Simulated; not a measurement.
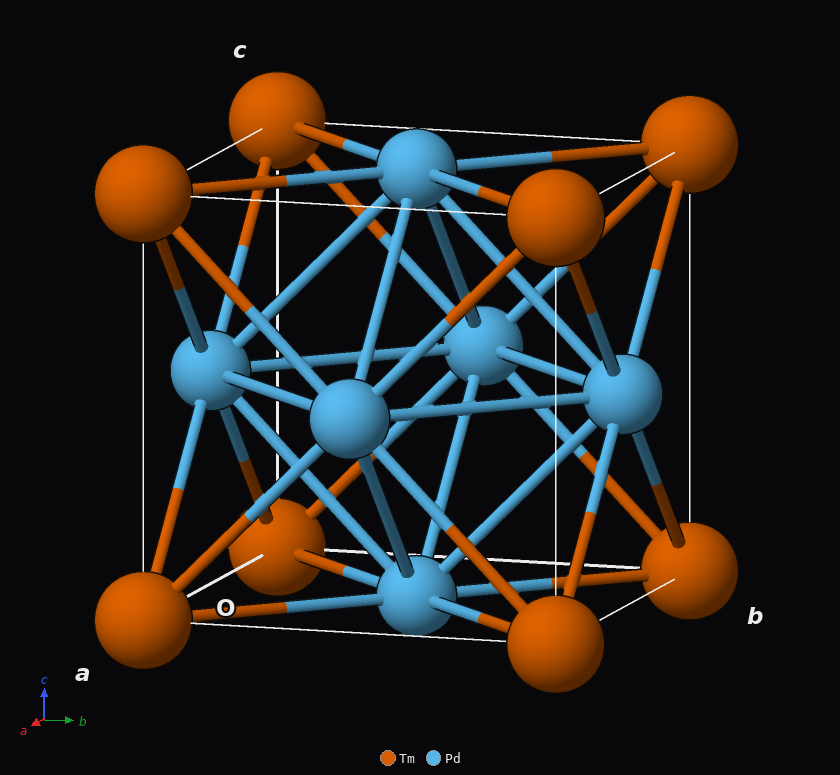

One unit cell is drawn above. Crystal: TmPd3, a calculation's input that goes back to an entry of the Crystallography Open Database (an earlier step may have relaxed or displaced it). Geometry calculated from the standardised cell; symmetry tolerance 0.002 Å.

```
Tm Pd
1.0
     4.04400    0.00000    0.00000
     0.00000    4.04400    0.00000
     0.00000    0.00000    4.04400
Tm Pd
1 3
Direct
  0.00000 0.00000 0.00000
  0.00000 0.50000 0.50000
  0.50000 0.00000 0.50000
  0.50000 0.50000 0.00000
```

What is its point group?

m-3m (Oh), order 48, cubic system: three fourfold axes, four threefold axes, six twofold axes, nine mirror planes, an inversion centre.

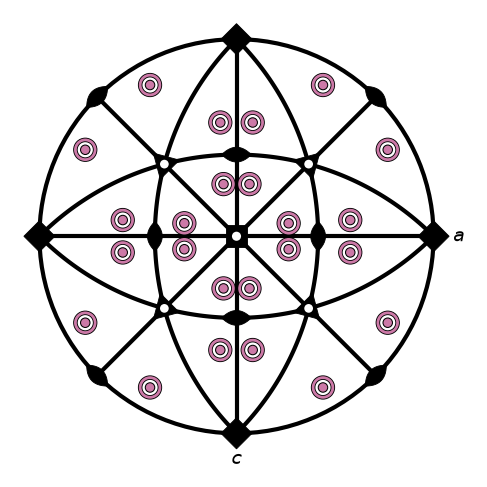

Stereographic projection: filled dots lie in the upper hemisphere, open rings in the lower; heavy lines are mirror planes (a heavy rim: a mirror in the plane of the page); lens, triangle, square and hexagon are 2-, 3-, 4- and 6-fold axes, a lens in an open square is −4, a triangle in an open hexagon −6; thin dashed diameters join the ends of axes that lie in the page; a small open circle marks inversion. The poles are one general form. The b axis points at the viewer.

What does this class allow?

Class m-3m is centrosymmetric, so neither piezoelectric nor pyroelectric; it is not chiral. Its Laue class is m-3m.

Time and hardware: the run behind this (4 atoms in its input) took 14 min (wall time) on one thread (processor not recorded). The program was a development build.
